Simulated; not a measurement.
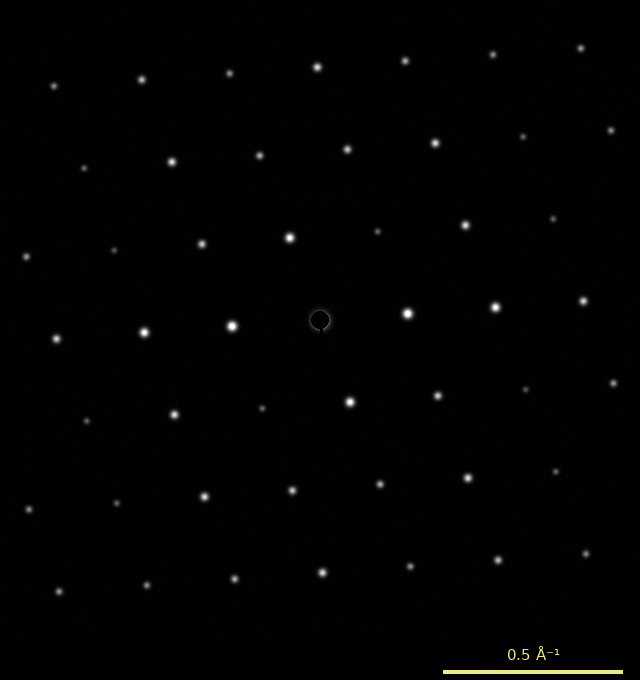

Computed electron diffraction pattern, 200 kV, single scattering only, B = 1 Å².

Phase: PaCl5, space group C2/c (No. 15), a = 8.421 Å, b = 11.983 Å, c = 8.473 Å, β = 106.04°. Structure: coordinates from a relaxation at fixed volume with DFT r2SCAN, scalar-relativistic, plane waves, PAW.

```
Pa Cl
1.0
     8.42074    0.00000    0.00000
     0.00000   11.98334    0.00000
    -2.34148    0.00000    8.14255
Pa Cl
4 20
Direct
  0.50000 0.56836 0.25000
  0.50000 0.43164 0.75000
  0.00000 0.06836 0.25000
  0.00000 0.93164 0.75000
  0.50000 0.77744 0.25000
  0.50000 0.22256 0.75000
  0.30672 0.06006 0.33427
  0.69328 0.06006 0.16573
  0.69328 0.93994 0.66573
  0.30672 0.93994 0.83427
  0.50060 0.62344 0.56457
  0.49940 0.62344 0.93543
  0.49940 0.37656 0.43543
  0.50060 0.37656 0.06457
  0.00000 0.27744 0.25000
  0.00000 0.72256 0.75000
  0.80672 0.56006 0.33427
  0.19328 0.56006 0.16573
  0.19328 0.43994 0.66573
  0.80672 0.43994 0.83427
  0.00060 0.12344 0.56457
  0.99940 0.12344 0.93543
  0.99940 0.87656 0.43543
  0.00060 0.87656 0.06457
```

**Determine the zone axis from the geometry of the pattern.**

The spots form an oblique net (close to centred rectangular) whose two shortest vectors correspond to d = 4.07 Å and 4.05 Å, 74.0° apart. They index as 0 0 2 and 2 0 0, so the zone axis is [010].

**Which reflections of this zone are missing, and why?**

The lattice centring (C) removes all reflections that break h + k = 2n; a glide plane extinguishes reflections such as 0 0 1, 2 0 -1, 2 0 1.

The r2SCAN fixed-volume relaxation behind this (12 atoms in its input) needed 64 s of wall time on 8 threads (processor not recorded). The program was a development build.
